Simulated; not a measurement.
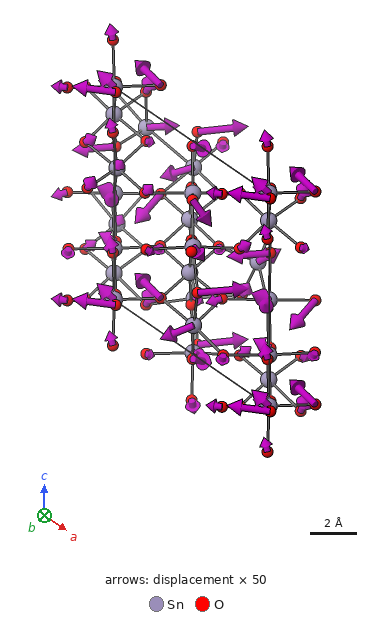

This is a relaxation of a defect cell of composition Sn₁₇O₃₁ (cell charge −2). The starting structure is drawn; purple arrows show the displacements, magnified 50 times.

Style: ball-and-stick. Shown: the cell of the calculation, along the b axis.

Case: Sn on a O site (g), charge -2, atoms relaxed at the host's cell.

The calculation used DFT PBE, scalar-relativistic, plane waves, PAW. Set-up: plane-wave cutoff 420 eV; k-point mesh 2 × 2 × 2; occupations gaussian; smearing width 0.01 eV; mesh shifted by (0.5, 0.5, 0.5); no spin polarisation; atoms relaxed in a fixed cell; force threshold 0.025 eV/Å; at most 45 steps.

Q: What did the optimiser do to the structure, and how much energy did it gain?

A: After 4 accepted moves (5 points after the start) the energy has fallen by 68.8 meV per cell of the calculation. The largest force component goes from 0.6 to 0.0073 eV/Å. The line search rejected the trial step at point 4 of the run, counted from 0. The largest moves, 0.046 Å, are those of O atoms. Largest moves by element: O 0.046 Å, Sn 0.034 Å. The cell doesn't change. Near-neighbour distances that change, for instance: O–Sn 2.204 → 2.251 Å, Sn–Sn 2.782 → 2.741 Å, O–Sn 2.194 → 2.223 Å, O–Sn 2.279 → 2.300 Å. Bond angles that change, for instance: O–Sn–O 175.5° → 172.9°, O–Sn–O 97.3° → 95.0°. The run took of the order of 6 core-minutes on a shared host.

Limits of the set-up: the cell is charged, on a uniform background, and energies carry no finite-size correction.
